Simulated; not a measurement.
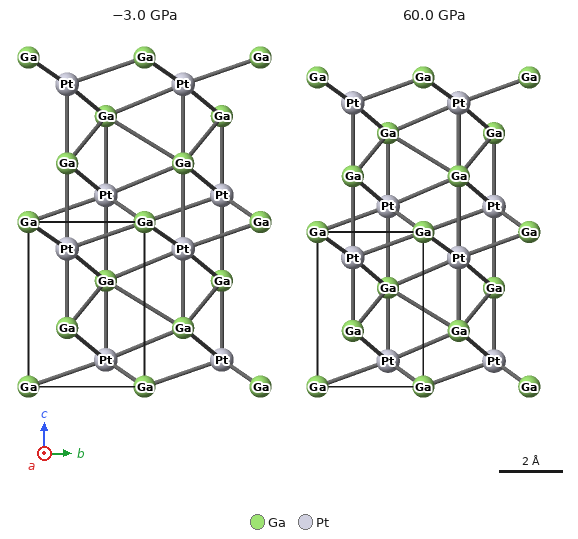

A crystal of Ga$_{3}$Pt$_{2}$ (set up in P-3m1), relaxed (cell and atoms) at several target pressures. The picture shows the first and the last member. The picture is a ball-and-stick view of the cell of the calculation, repeated 1 × 2 × 2 with one cell outlined, seen along the a axis.

Computed with an electronic-structure code: DFT PBEsol, scalar-relativistic, plane waves, PAW. (plane-wave cutoff 420 eV; k-point mesh 12 × 12 × 8; occupations gaussian; smearing width 0.1 eV; no spin polarisation; cell and atoms relaxed; force threshold 0.008 eV/Å)

```csv
pressure (GPa),volume (Å³/atom),a (Å),c (Å)
−3.0,16.615,4.274,5.250
0.0,16.273,4.241,5.223
3.0,15.972,4.212,5.198
8.0,15.526,4.163,5.172
15.0,15.008,4.109,5.133
30.0,?,?,?
60.0,13.013,3.903,4.933
```

One row is withheld. What does the calculation give there?

Murnaghan's form V = V₀(1 + B′P/B₀)^(−1/B′), with V₀ = 16.273 Å³ from the row at zero pressure, fits the other rows with B₀ = 152 GPa and B′ = 4.66 (largest miss 0.005 Å³). At 30.0 GPa it gives 16.273 × (1 + 4.66 × 30.0/152)^(−1/4.66) = 14.148 Å³ per atom. The calculation gives 14.162 Å³/atom (a = 4.022 Å, c = 5.054 Å). The estimate is 0.014 Å³/atom too low. From the first member to the last: Ga–Ga 2.891 → 2.638 Å, Ga–Pt 2.670 → 2.451 Å, Ga–Pt 2.611 → 2.397 Å.

The whole series:

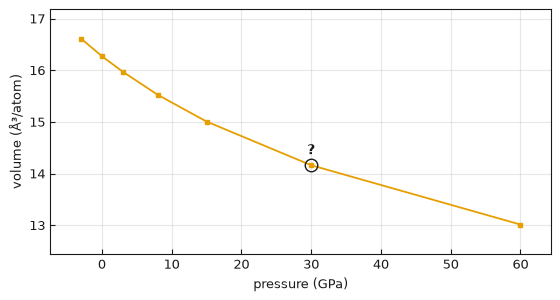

Whether another phase lies lower wasn't checked.

Timing: 7 of the runs behind this (inputs of 5 atoms) took 92 s to 3.7 min of wall time each (median 1.9 min), on one thread of Arm Neoverse V1 or Arm Neoverse V2. Among them: PBEsol cell relaxation, 3.7 min. Launch command: `dft run input.yaml --threads 1 --pin off --max-ram 2560MiB --backend cpu --events-out ev --progress --plain --runs-dir out`. The hosts were shared, so the times are rough. The program was a development build.
